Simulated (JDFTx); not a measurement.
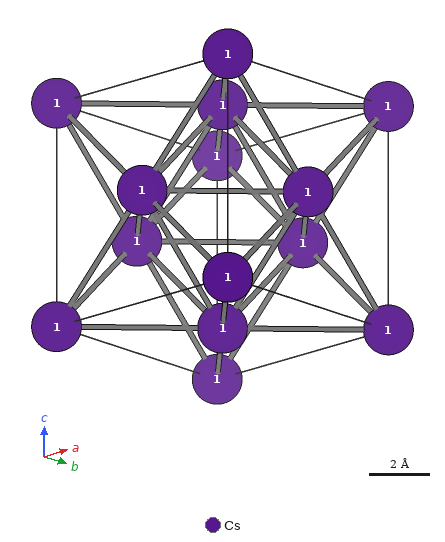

*The structure as given in the input (ball-and-stick view of the cell 4 times as large as that of the calculation, set on its symmetry axes, seen at an oblique angle; atoms are numbered from 1 in the order of the input). An atom can appear more than once, as a periodic image.*

## Geometry relaxation of Cs (part 1 of 2)

- system: Cs (1 atom in the cell)
- method: Kohn-Sham DFT of a periodic cell, r2SCAN, SG15-PBE-1.2, no spin polarisation (JDFTx 1.7.0 (patched build))

The structure derives from a Materials Project entry.

### The program's output
```
*************** JDFTx 1.7.0 (patched build) ***************

Input parsed successfully to the following command list (including defaults):
[... the input with its defaults ...]

---------- Setting up symmetries ----------

Found 48 point-group symmetries of the bravais lattice
Found 48 space-group symmetries with basis
Applied RMS atom displacement 0 bohrs to make symmetries exact.

---------- Initializing the Grid ----------
R =
[            0      7.46127      7.46127  ]
[      7.46127            0      7.46127  ]
[      7.46127      7.46127            0  ]
unit cell volume = 830.747
G =
[  -0.421053   0.421053   0.421053  ]
[   0.421053  -0.421053   0.421053  ]
[   0.421053   0.421053  -0.421053  ]
Minimum fftbox size, Smin = [  64  64  64  ]
Chosen fftbox size, S = [  64  64  64  ]

---------- Exchange Correlation functional ----------
Initialized LibXC exchange functional 'Re-regularized SCAN exchange by Furness et al'
Initialized LibXC correlation functional 'Re-regularized SCAN correlation by Furness et al'

---------- Setting up pseudopotentials ----------
Width of ionic core gaussian charges (only for fluid interactions / plotting) set to 0

Reading pseudopotential file 'pseudo/Cs.upf':
  'Cs' pseudopotential, 'PBE' functional
  Generated using ONCVPSP code by D. R. Hamann
  9 valence electrons, 0 orbitals, 6 projectors, 602 radial grid points, with lMax = 2
  Core radius for overlap checks: 2.06 bohrs.

Initialized 1 species with 1 total atoms.

Folded 1 k-points by 3x3x3 to 27 k-points.

---------- Setting up k-points, bands, fillings ----------
Reduced to 4 k-points under symmetry.
Computing the number of bands and number of electrons
Calculating initial fillings.
nElectrons:   9.000000   nBands: 10   nStates: 4

----- Setting up reduced wavefunction bases (one per k-point) -----
average nbasis = 10039.815 , ideal nbasis = 10038.130

---------- Setting up ewald sum ----------
Optimum gaussian width for ewald sums = 3.803778 bohr.
Real space sum over 2197 unit cells with max indices [  6  6  6  ]
Reciprocal space sum over 2197 terms with max indices [  6  6  6  ]

---------- Allocating electronic variables ----------
Initializing wave functions:  (No orbitals for LCAO)  bandwidth-limited random numbers

--------- Lattice Minimization ---------

Setting the auxilliary hamiltonian equal to the subspace hamiltonian.

-------- Electronic minimization -----------
Will mix electronic and kinetic density at each iteration.
	FillingsUpdate:  mu: +0.314528814  nElectrons: 9.000000
	FillingsUpdate:  mu: -0.413796571  nElectrons: 9.000000
SCF: Cycle:  0   F: -19.217375945671982   dF: -9.353e+00   |Residual|: 1.054e+00   |deigs|: 1.034e+00
	FillingsUpdate:  mu: -0.301818406  nElectrons: 9.000000
SCF: Cycle:  1   F: -19.244687979842990   dF: -2.731e-02   |Residual|: 1.001e+00   |deigs|: 1.263e-01
	FillingsUpdate:  mu: +0.082662496  nElectrons: 9.000000
SCF: Cycle:  2   F: -20.092104392667689   dF: -8.474e-01   |Residual|: 2.399e-01   |deigs|: 5.244e-01
	FillingsUpdate:  mu: -98.713196861  nElectrons: 9.000000
SCF: Cycle:  3   F: +78.802397109616138   dF: +9.889e+01   |Residual|: 1.724e+01   |deigs|: 9.215e+01
	FillingsUpdate:  mu: -33.846146471  nElectrons: 9.000000
SCF: Cycle:  4   F: +137.779151228875548   dF: +5.898e+01   |Residual|: 2.726e+01   |deigs|: 6.101e+01
	FillingsUpdate:  mu: -1078.565997365  nElectrons: 9.000000
SCF: Cycle:  5   F: +205.470820879560733   dF: +6.769e+01   |Residual|: 4.319e+01   |deigs|: 1.006e+03
	FillingsUpdate:  mu: +0.090373504  nElectrons: 9.000000
SCF: Cycle:  6   F: +64.631702903228074   dF: -1.408e+02   |Residual|: 1.024e+01   |deigs|: 1.035e+03
	FillingsUpdate:  mu: -70.796918929  nElectrons: 9.000000
SCF: Cycle:  7   F: +114.101900738622092   dF: +4.947e+01   |Residual|: 1.839e+01   |deigs|: 1.745e+02
	FillingsUpdate:  mu: -35.261619567  nElectrons: 9.000000
SCF: Cycle:  8   F: +129.663646861714199   dF: +1.556e+01   |Residual|: 2.792e+01   |deigs|: 1.584e+02
	FillingsUpdate:  mu: -14.343308662  nElectrons: 9.000000
SCF: Cycle:  9   F: +111.120294085869219   dF: -1.854e+01   |Residual|: 2.472e+01   |deigs|: 1.880e+01
	FillingsUpdate:  mu: +0.729862248  nElectrons: 9.000000
[... 44 further cycles ...]
SCF: Cycle: 54   F: -20.204380481376454   dF: -2.659e-05   |Residual|: 6.117e-04   |deigs|: 1.192e-03
	FillingsUpdate:  mu: +0.062336061  nElectrons: 9.000000
SCF: Cycle: 55   F: -20.204385510547237   dF: -5.029e-06   |Residual|: 2.485e-04   |deigs|: 2.284e-03
	FillingsUpdate:  mu: +0.062255673  nElectrons: 9.000000
SCF: Cycle: 56   F: -20.204385986131960   dF: -4.756e-07   |Residual|: 1.123e-04   |deigs|: 9.016e-04
	FillingsUpdate:  mu: +0.062259509  nElectrons: 9.000000
SCF: Cycle: 57   F: -20.204386079404170   dF: -9.327e-08   |Residual|: 4.277e-05   |deigs|: 4.343e-04
	FillingsUpdate:  mu: +0.062285037  nElectrons: 9.000000
SCF: Cycle: 58   F: -20.204386175553324   dF: -9.615e-08   |Residual|: 1.893e-05   |deigs|: 2.883e-04
	FillingsUpdate:  mu: +0.062294507  nElectrons: 9.000000
SCF: Cycle: 59   F: -20.204386189530705   dF: -1.398e-08   |Residual|: 8.433e-06   |deigs|: 8.814e-05
	FillingsUpdate:  mu: +0.062300229  nElectrons: 9.000000
SCF: Cycle: 60   F: -20.204386194182227   dF: -4.652e-09   |Residual|: 3.606e-06   |deigs|: 4.061e-05
	FillingsUpdate:  mu: +0.062301864  nElectrons: 9.000000
SCF: Cycle: 61   F: -20.204386195440208   dF: -1.258e-09   |Residual|: 2.259e-06   |deigs|: 2.876e-05
	FillingsUpdate:  mu: +0.062302267  nElectrons: 9.000000
SCF: Cycle: 62   F: -20.204386195639266   dF: -1.991e-10   |Residual|: 1.348e-06   |deigs|: 2.084e-05
	FillingsUpdate:  mu: +0.062302911  nElectrons: 9.000000
SCF: Cycle: 63   F: -20.204386195756541   dF: -1.173e-10   |Residual|: 1.343e-06   |deigs|: 1.673e-05
SCF: Converged (|Delta E|<1.000000e-09 for 2 iters).

Setting wave functions to eigenvectors of Hamiltonian
# Lattice vectors:
R =
[            0      7.46127      7.46127  ]
[      7.46127            0      7.46127  ]
[      7.46127      7.46127            0  ]
unit cell volume = 830.747

# Strain tensor in Cartesian coordinates:
[            0            0            0  ]
[            0            0            0  ]
[            0            0            0  ]

# Stress tensor in Cartesian coordinates [Eh/a0^3]:
[   1.8819e-06            0            0  ]
[            0   1.8819e-06            0  ]
[            0            0   1.8819e-06  ]

# Ionic positions in lattice coordinates:
ion Cs   0.000000000000000   0.000000000000000   0.000000000000000 1

# Forces in Cartesian coordinates:
force Cs   0.000000000000000  -0.000000000000000  -0.000000000000000 1

# Energy components:
   Eewald =      -12.4433799102636122
       EH =        5.1874661047447042
     Eloc =      -18.3796139515981416
      Enl =        3.4579576988363008
      Exc =       -3.1479586503368351
       KE =        5.1216084308124383
-------------------------------------
     Etot =      -20.2039202778051461
       TS =        0.0004659179513960
-------------------------------------
        F =      -20.2043861957565412

LatticeMinimize: Iter:   0  F: -20.204386195756541  |grad|_K:  2.881e-04

-------- Electronic minimization -----------
Will mix electronic and kinetic density at each iteration.
	FillingsUpdate:  mu: +0.062302911  nElectrons: 9.000000
	FillingsUpdate:  mu: +0.062310902  nElectrons: 9.000000
SCF: Cycle:  0   F: -20.204386276095782   dF: -8.334e-09   |Residual|: 6.402e-05   |deigs|: 1.639e-05
	FillingsUpdate:  mu: +0.062311755  nElectrons: 9.000000
SCF: Cycle:  1   F: -20.204386277928499   dF: -1.833e-09   |Residual|: 3.685e-05   |deigs|: 1.545e-05
	FillingsUpdate:  mu: +0.062311806  nElectrons: 9.000000
SCF: Cycle:  2   F: -20.204386278175214   dF: -2.467e-10   |Residual|: 6.360e-06   |deigs|: 1.253e-05
	FillingsUpdate:  mu: +0.062311274  nElectrons: 9.000000
SCF: Cycle:  3   F: -20.204386278385439   dF: -2.102e-10   |Residual|: 4.144e-06   |deigs|: 5.117e-06
SCF: Converged (|Delta E|<1.000000e-09 for 2 iters).

Setting wave functions to eigenvectors of Hamiltonian
LatticeMinimize: 	Wolfe criterion not satisfied: alpha: 1  (E-E0)/|gdotd0|: -0.995845  gdotd/gdotd0: 0.990102 (taking cubic step)

-------- Electronic minimization -----------
Will mix electronic and kinetic density at each iteration.
	FillingsUpdate:  mu: +0.062311274  nElectrons: 9.000000
	FillingsUpdate:  mu: +0.062325885  nElectrons: 9.000000
SCF: Cycle:  0   F: -20.204386433414175   dF: -3.368e-08   |Residual|: 1.280e-04   |deigs|: 3.683e-06
	FillingsUpdate:  mu: +0.062327793  nElectrons: 9.000000
SCF: Cycle:  1   F: -20.204386440950280   dF: -7.536e-09   |Residual|: 7.429e-05   |deigs|: 1.565e-05
	FillingsUpdate:  mu: +0.062328335  nElectrons: 9.000000
SCF: Cycle:  2   F: -20.204386441976435   dF: -1.026e-09   |Residual|: 1.297e-05   |deigs|: 1.859e-05
	FillingsUpdate:  mu: +0.062327299  nElectrons: 9.000000
SCF: Cycle:  3   F: -20.204386442874117   dF: -8.977e-10   |Residual|: 8.505e-06   |deigs|: 1.622e-06
	FillingsUpdate:  mu: +0.062325940  nElectrons: 9.000000
SCF: Cycle:  4   F: -20.204386443677109   dF: -8.030e-10   |Residual|: 3.282e-06   |deigs|: 3.243e-06
SCF: Converged (|Delta E|<1.000000e-09 for 2 iters).

Setting wave functions to eigenvectors of Hamiltonian
LatticeMinimize: 	Wolfe criterion not satisfied: alpha: 3  (E-E0)/|gdotd0|: -2.98794  gdotd/gdotd0: 0.991593 (taking cubic step)

-------- Electronic minimization -----------
Will mix electronic and kinetic density at each iteration.
	FillingsUpdate:  mu: +0.062325940  nElectrons: 9.000000
	FillingsUpdate:  mu: +0.062357429  nElectrons: 9.000000
SCF: Cycle:  0   F: -20.204386730459980   dF: -1.352e-07   |Residual|: 2.590e-04   |deigs|: 1.256e-06
	FillingsUpdate:  mu: +0.062361034  nElectrons: 9.000000
SCF: Cycle:  1   F: -20.204386760652522   dF: -3.019e-08   |Residual|: 1.495e-04   |deigs|: 3.070e-05
	FillingsUpdate:  mu: +0.062361608  nElectrons: 9.000000
[... 3 further cycles ...]
SCF: Cycle:  5   F: -20.204386772428073   dF: -5.218e-10   |Residual|: 4.698e-06   |deigs|: 2.988e-06
	FillingsUpdate:  mu: +0.062357168  nElectrons: 9.000000
SCF: Cycle:  6   F: -20.204386772711988   dF: -2.839e-10   |Residual|: 3.072e-06   |deigs|: 5.692e-06
SCF: Converged (|Delta E|<1.000000e-09 for 2 iters).

Setting wave functions to eigenvectors of Hamiltonian
LatticeMinimize: 	Wolfe criterion not satisfied: alpha: 7  (E-E0)/|gdotd0|: -6.95348  gdotd/gdotd0: 0.979789 (taking cubic step)

-------- Electronic minimization -----------
Will mix electronic and kinetic density at each iteration.
	FillingsUpdate:  mu: +0.062357168  nElectrons: 9.000000
	FillingsUpdate:  mu: +0.062420814  nElectrons: 9.000000
SCF: Cycle:  0   F: -20.204387256514515   dF: -5.328e-07   |Residual|: 5.161e-04   |deigs|: 3.208e-06
	FillingsUpdate:  mu: +0.062427681  nElectrons: 9.000000
SCF: Cycle:  1   F: -20.204387375858310   dF: -1.193e-07   |Residual|: 2.969e-04   |deigs|: 6.120e-05
	FillingsUpdate:  mu: +0.062428108  nElectrons: 9.000000
[... 5 further cycles ...]
SCF: Cycle:  7   F: -20.204387423785160   dF: -1.403e-10   |Residual|: 6.203e-06   |deigs|: 1.011e-05
	FillingsUpdate:  mu: +0.062419134  nElectrons: 9.000000
SCF: Cycle:  8   F: -20.204387423893738   dF: -1.086e-10   |Residual|: 2.615e-06   |deigs|: 2.214e-05
SCF: Converged (|Delta E|<1.000000e-09 for 2 iters).

Setting wave functions to eigenvectors of Hamiltonian
LatticeMinimize: 	Wolfe criterion not satisfied: alpha: 15  (E-E0)/|gdotd0|: -14.8015  gdotd/gdotd0: 0.974025 (taking cubic step)

-------- Electronic minimization -----------
Will mix electronic and kinetic density at each iteration.
	FillingsUpdate:  mu: +0.062419134  nElectrons: 9.000000
	FillingsUpdate:  mu: +0.062546944  nElectrons: 9.000000
SCF: Cycle:  0   F: -20.204388029423502   dF: -2.136e-06   |Residual|: 1.034e-03   |deigs|: 1.339e-05
	FillingsUpdate:  mu: +0.062560661  nElectrons: 9.000000
SCF: Cycle:  1   F: -20.204388508075134   dF: -4.787e-07   |Residual|: 5.945e-04   |deigs|: 1.236e-04
	FillingsUpdate:  mu: +0.062561441  nElectrons: 9.000000
[... 5 further cycles ...]
SCF: Cycle:  7   F: -20.204388699190655   dF: -5.585e-10   |Residual|: 1.215e-05   |deigs|: 4.491e-05
	FillingsUpdate:  mu: +0.062543215  nElectrons: 9.000000
SCF: Cycle:  8   F: -20.204388699581479   dF: -3.908e-10   |Residual|: 4.752e-06   |deigs|: 9.130e-05
SCF: Converged (|Delta E|<1.000000e-09 for 2 iters).

Setting wave functions to eigenvectors of Hamiltonian
# Lattice vectors:
R =
[            0      7.45718      7.45718  ]
[      7.45718            0      7.45718  ]
[      7.45718      7.45718            0  ]
unit cell volume = 829.381

# Strain tensor in Cartesian coordinates:
[ -0.000548325            0            0  ]
[            0 -0.000548325            0  ]
[            0            0 -0.000548325  ]

# Stress tensor in Cartesian coordinates [Eh/a0^3]:
[  1.78502e-06            0            0  ]
[            0  1.78502e-06            0  ]
[            0            0  1.78502e-06  ]

# Ionic positions in lattice coordinates:
ion Cs   0.000000000000000   0.000000000000000   0.000000000000000 1

# Forces in Cartesian coordinates:
force Cs   0.000000000000000  -0.000000000000000   0.000000000000000 1

# Energy components:
   Eewald =      -12.4502066707820465
       EH =        5.1831320244855803
     Eloc =      -18.3685352012324685
      Enl =        3.4579901085846574
      Exc =       -3.1480391879782710
       KE =        5.1217361293843684
```

Launch command: `jdftx -c 1 -i Cs.in -o Cs.out`.
